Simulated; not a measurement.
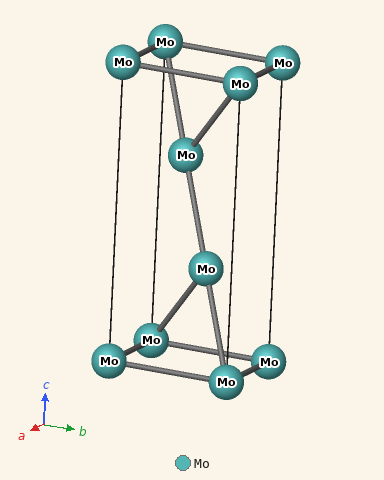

An orthographic ball-and-stick view of the structure, slightly off an axis. The wireframe shows the unit cell.

Cell constants: a = 2.736 Å, b = 2.738 Å, c = 6.883 Å, α = 97.62°, β = 97.60°, γ = 109.51°.

Sticks join Mo–Mo up to 3.06 Å (cut-off distances).

Q: How many atoms does the box hold, once sharing is allowed for?

A: 3 (molybdenum), counting shared atoms by their share.

Q: How do the bonded atoms link up through the crystal?

A: The bonds build a three-dimensional framework.

The model was built from a measured structure from the Crystallography Open Database. The cell was then strained or its atoms displaced on purpose. It went into a calculation with the program.

A run of the PBE single point behind this (3 atoms in its input) needed 6.7 s (wall time) on 4 threads of Arm Neoverse V1, with a peak memory of 0.61 GiB. The host was shared, and the program was a development build.
